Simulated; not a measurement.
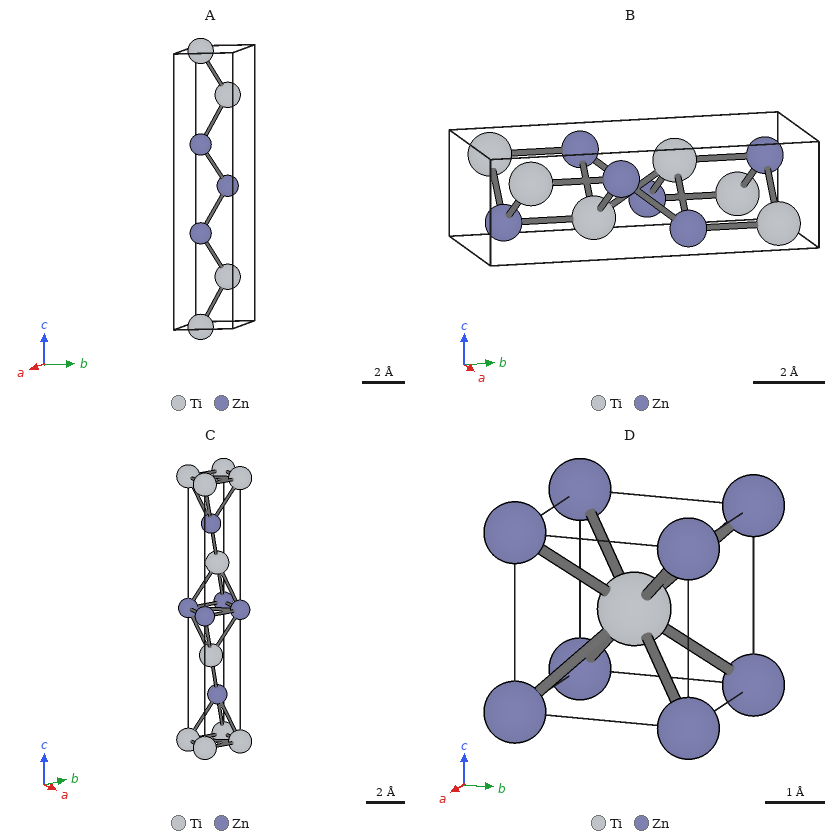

Four structures of TiZn, each relaxed to rest (conventional cells in solid outline, small ones repeated, each panel with its own scale). Method: DFT PBE, scalar-relativistic, plane waves, PAW, without spin polarisation.

### What are the structures shown?

A: 6 atoms a cell on a primitive hexagonal lattice, P-6m2; B: 8 atoms a cell on a base-centred orthorhombic lattice, Cmcm; C: 6 atoms a cell on a rhombohedral (trigonal R) lattice, R-3m; D: caesium chloride (CsCl, B2) type, Pm-3m.

### Rank them by energy, lowest first.

D, then C (+152 meV/atom), A (+165 meV/atom) and B (+199 meV/atom), energies at zero smearing.

### Collect the results in a table.

| panel | structure | E − E(lowest) (meV/atom) | volume (Å³/atom) | gap (eV) |
| --- | --- | --- | --- | --- |
| D | Pm-3m | 0 | 15.6 | metal |
| C | R-3m | 152 | 16.0 | metal |
| A | P-6m2 | 165 | 16.4 | metal |
| B | Cmcm | 199 | 16.6 | metal |

Some of these may be structure types tried for this composition rather than known phases, and the most stable form need not be among them. Gaps are taken on the k-mesh, the band path or extra points of each run.

Wall time of the runs: PBE single point (4 atoms), 4.2 s on 2 threads; PBE cell relaxation (3 runs, 2 to 6 atoms), 71 s to 3.6 min each on 1 to 2 threads. They ran on various Arm Neoverse and Intel Xeon processors. This isn't a like-for-like benchmark. The hosts were shared, and the program was a development build.
